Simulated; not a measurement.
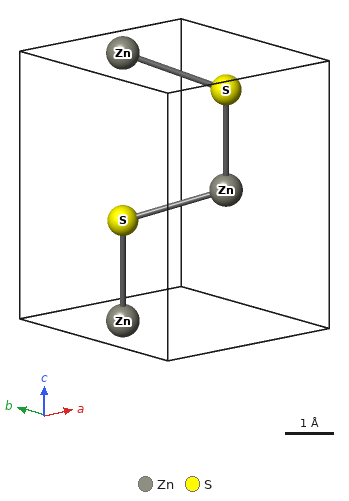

Phonons of a crystal of ZnS relaxed at 3 GPa, space group P6₃mc (No. 186), at the zone centre. A ball-and-stick model of the cell of the calculation, seen from a free direction.

These are results of DFT PBE, scalar-relativistic, plane waves, PAW, not measurements.

Input file:
```yaml
crystal:
  lattice:
    - [3.7929593505, 0.0, 0.0]
    - [-1.8964796753, 3.2847991531, 0.0]
    - [0.0, 0.0, 6.2276474148]
  atoms:
    - { symbol: Zn, position: [0.3333333333, 0.6666666667, 0.005471295] }
    - { symbol: Zn, position: [0.6666666667, 0.3333333333, 0.505471295] }
    - { symbol: S, position: [0.3333333333, 0.6666666667, 0.379528705] }
    - { symbol: S, position: [0.6666666667, 0.3333333333, 0.879528705] }
basis:
  ecutwfc: 420
kpoints:
  mp_grid: { grid: [12, 12, 6] }
hamiltonian:
  xc: pbe
scf:
  occupations: { method: fixed }
output:
  eigenvalues: true
phonons:
  method: dfpt
  dielectric: true
  rigid_motions: translations
  eigenvectors: true
```

Command:
```bash
dft run input.yaml --threads 1 --pin off --max-ram 3072MiB --backend cpu --events-out ev --progress --plain --runs-dir out
```

Frequencies are those without the non-analytic (LO–TO) term.

**Which optical modes does it have, at what frequencies, and is it stable there?**

The calculation's cell holds 4 atoms, so there are 9 optical modes, in 6 levels. The optical modes span 2E₂ + 2B₁ + A₁ + E₁. No level is unstable.

```json
{"level": "1", "symmetry": "E₂", "frequency (cm⁻¹)": "67", "activity": "Raman-active"}
{"level": "2", "symmetry": "B₁", "frequency (cm⁻¹)": "195", "activity": "silent"}
{"level": "3", "symmetry": "A₁", "frequency (cm⁻¹)": "277", "activity": "infrared- and Raman-active"}
{"level": "4", "symmetry": "E₁", "frequency (cm⁻¹)": "281", "activity": "infrared- and Raman-active"}
{"level": "5", "symmetry": "E₂", "frequency (cm⁻¹)": "288", "activity": "Raman-active"}
{"level": "6", "symmetry": "B₁", "frequency (cm⁻¹)": "340", "activity": "silent"}
```

The modes drawn as arrows (one member of each degenerate set):

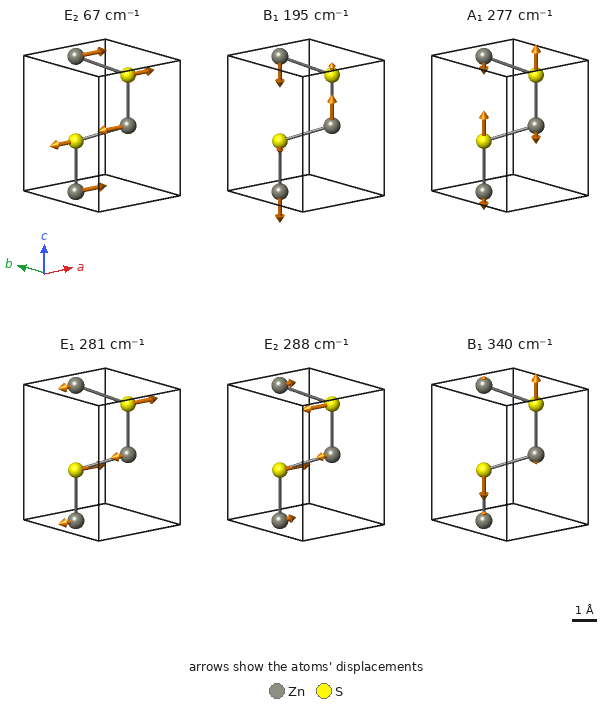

Time and hardware: the PBE phonon run behind this took 4.9 min on one thread of Intel Xeon Platinum 8488C (Sapphire Rapids), with a peak memory of 2 GiB. The host was shared, so the time is rough. The program was a development build.
